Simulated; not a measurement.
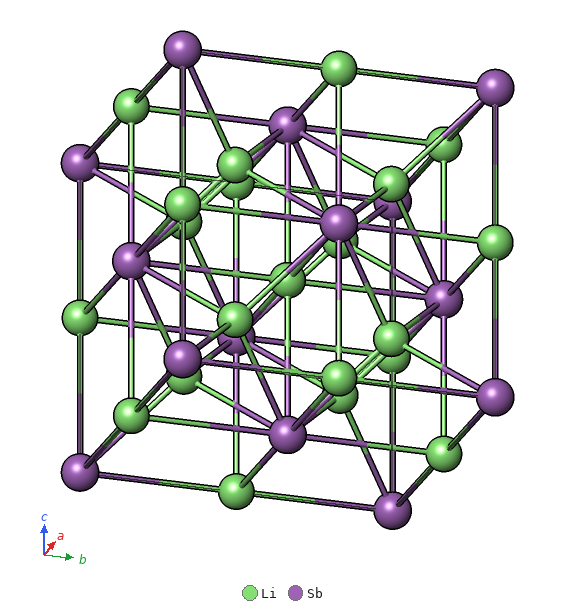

A ball-and-stick rendering, viewed from a general direction. The parallelepiped is the drawn cell (a repeat of the simulation cell).

Li₃Sb, a = 6.51 Å, b = 6.51 Å, c = 6.54 Å, α = 90.00°, β = 90.00°, γ = 90.58°.

Method: DFT r2SCAN, scalar-relativistic, plane waves, PAW; a kinetic-energy cutoff of 500 eV, k-points about 0.21 Å⁻¹ apart, Gaussian smearing of 0.02 eV, no spin polarisation.

Predict the gap.

Answer. A semiconductor at this level, with a gap of 1.07 eV.

What is the pressure at this volume?

Answer. The computed pressure is 0.3 GPa (compressed: it would expand).

Origin of the cell: a structure as deposited in the Crystallography Open Database. Earlier steps of the study, as a rule a relaxation of our own, may have changed the cell and positions, so they can lie some per cent off the listed ones. A calculation with the program used it as input.

Run time: the run behind this (4 atoms in its input, 3 SCF iterations) needed 35 s (wall time) on one thread of Arm Neoverse V1, with a peak memory of 0.59 GiB. The host was shared, so the time is rough. The program was a development build.
